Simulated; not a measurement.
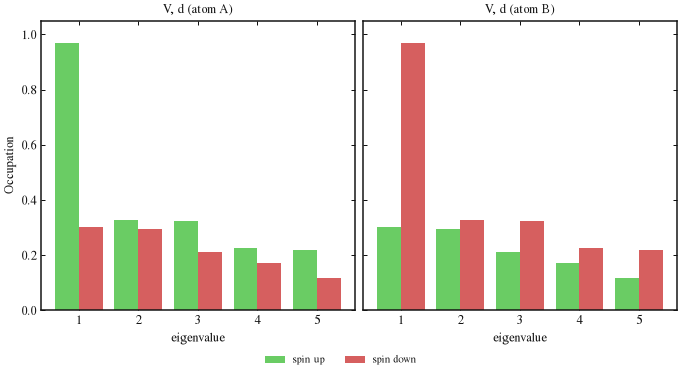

Write a caption with the findings.

Eigenvalues of the local occupation matrix of the d shell, one panel for each unlike atom (Löwdin-orthogonalised atomic projectors). System: SrVO₃, space group Pm-3m, 10 atoms in the cell. Level of theory: DFT with r2SCAN, PAW plane waves, U = 3.47 eV, J = 0.66 eV on V d, spin-polarised, 3×6×6 k mesh, 500 eV cutoff, Fermi-Dirac smearing of 0.1 eV.

Counting eigenvalues over 0.6 as filled, V (atom A) has 1 filled d state (d¹), 1 up and 0 down; the eigenvalues sum to 3.2; V (atom B) has 1 filled d state (d¹), 0 up and 1 down; the eigenvalues sum to 3.2. The small eigenvalues come from mixing with neighbours' orbitals.

The run behind this (10 atoms in its input) needed 4 min on 2 threads of Arm Neoverse V1, with a peak memory of 1.1 GiB. The host was shared with other jobs. The program was a development build.
